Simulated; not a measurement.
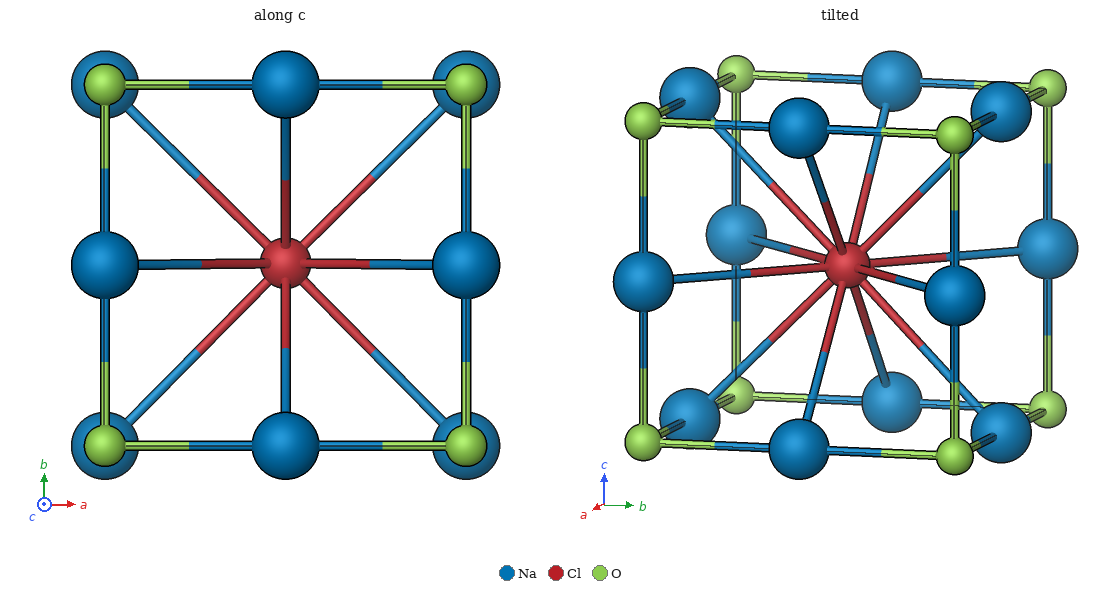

We look at a ball-and-stick model of the crystal along the c axis and slightly off an axis. One simulation cell is framed, with atoms on its boundary repeated.

The input file of the run:
```yaml
crystal:
  lattice:
    - [4.496, 0.0, 0.0]
    - [0.0, 4.496, 0.0]
    - [0.0, 0.0, 4.496]
  atoms:
    - { symbol: Na, position: [0.5, 0.0, 0.0] }
    - { symbol: Na, position: [0.0, 0.5, 0.0] }
    - { symbol: Na, position: [0.0, 0.0, 0.5] }
    - { symbol: Cl, position: [0.5, 0.5055604982, 0.5] }
    - { symbol: O, position: [0.0, 0.0, 0.0] }
basis:
  ecutwfc: 420
kpoints:
  mp_grid: { grid: [6, 6, 6] }
hamiltonian:
  xc: lda
scf:
  occupations: { method: gaussian, width: 0.05 }
output:
  forces: true
  stress: true
  eigenvalues: true
```

Computational set-up: unnamed code, DFT LDA, scalar-relativistic, plane waves, PAW, cutoff 420 eV, a 6×6×6 mesh of k-points, Gaussian smearing of 0.05 eV, no spin polarisation.

Question: Classify it as metallic or gapped, with the value.

Answer: A semiconductor at this level, with a gap of 1.97 eV on the k-mesh (the true edges may lie between mesh points, so the gap can be somewhat smaller).

Question: What is the computed pressure?

Answer: The computed pressure is -2.7 GPa (stretched: it would shrink).

The initial geometry was a structure as deposited in the Crystallography Open Database. The cell was then strained or its atoms displaced on purpose. It was the input of a calculation with the program.

The LDA single point behind this (5 atoms in its input) took 2 s of wall time on one thread (processor not recorded). The program was a development build.
